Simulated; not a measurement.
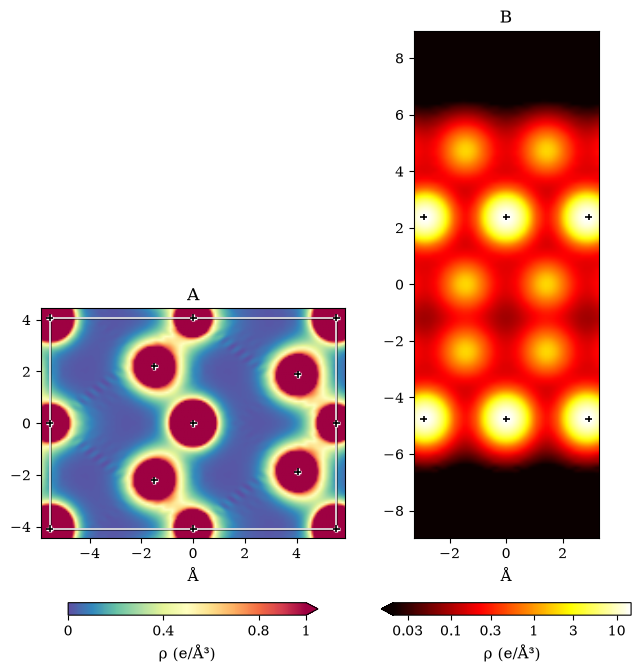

The valence electron density of 2 systems, each on a plane through atoms (crosses mark nuclei in the plane).

The calculation used an electronic-structure code, DFT r2SCAN, scalar-relativistic, plane waves, PAW.

System 1: CdCu$_{2}$GeSe$_{4}$, the (110) plane of the conventional cell. Space group I-42m; computed without spin polarisation.

System 2: Au (slab), the (010) plane of the calculation cell, a cut from vacuum to vacuum. Computed without spin polarisation.

Q: Which map belongs to which system?

A: Panel A is system 1, CdCu$_{2}$GeSe$_{4}$: the plane holds Cd, Ge and Se. Ge–Se (2.41 Å): the density is about 0.58 e/Å³ at the midpoint. Panel B is system 2, Au: the plane holds Au. Au–Au (2.92 Å): ρ is about 0.26 e/Å³ halfway.

Time and hardware: of two timed runs behind this (r2SCAN single point), the shorter took 22 s of wall time and the longer 10 min, on 2 threads of Intel Xeon Platinum 8488C (Sapphire Rapids). Shared hosts; development build.
